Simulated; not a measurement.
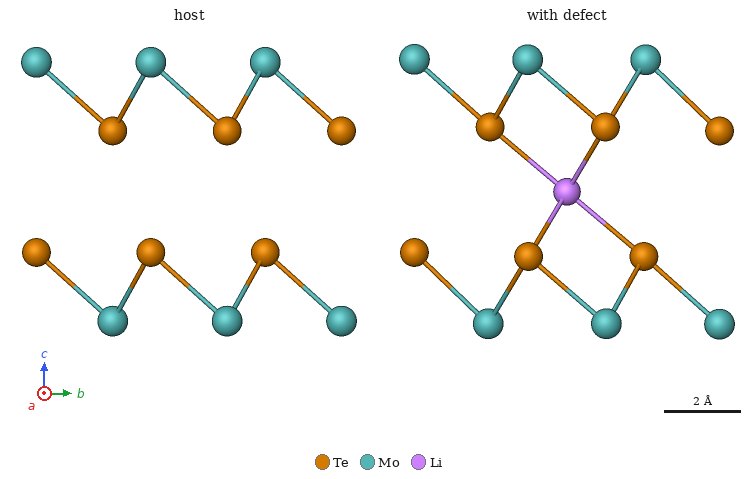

Left: perfect Te₂Mo. Right: the same region with one point defect, after relaxing the atoms in a supercell of 24 sites. Style: ball-and-stick. Shown: the atoms within 5.4 Å of one point, in a slice 5.0 Å thick across the line of sight, along the a axis.

Computed with DFT PBE+D3(BJ), scalar-relativistic, plane waves, PAW. Set-up: plane-wave cutoff 420 eV; k-point mesh 3 × 3 × 2; occupations gaussian; smearing width 0.01 eV; mesh shifted by (0, 0, 0.5); collinear spin. The cell is small and the k-mesh coarse, so the numbers are rough. The axes drawn are those of the host's conventional cell.

Q: What kind of defect was made?

A: An extra lithium atom is put between the host's atoms (an interstitial).

The charge state of the cell is 0.

Q: How does the lattice respond?

A: The Li atom starts with 6 Te at 2.58 Å around its place and ends with 6 Te at 2.66 Å. Of the host's atoms, a tellurium atom moves furthest from its site, by 0.12 Å.

Wall time of the runs, where recorded: PBE+D3(BJ) single point (24 atoms), 3.8 s; PBE+D3(BJ) relaxation (25 atoms), 9.5 min. They ran on 4 threads of Intel Xeon 6975P-C (Granite Rapids). The times give a sense of scale, and aren't a controlled comparison. The machines were shared, so the times are rough. The program was a development build.
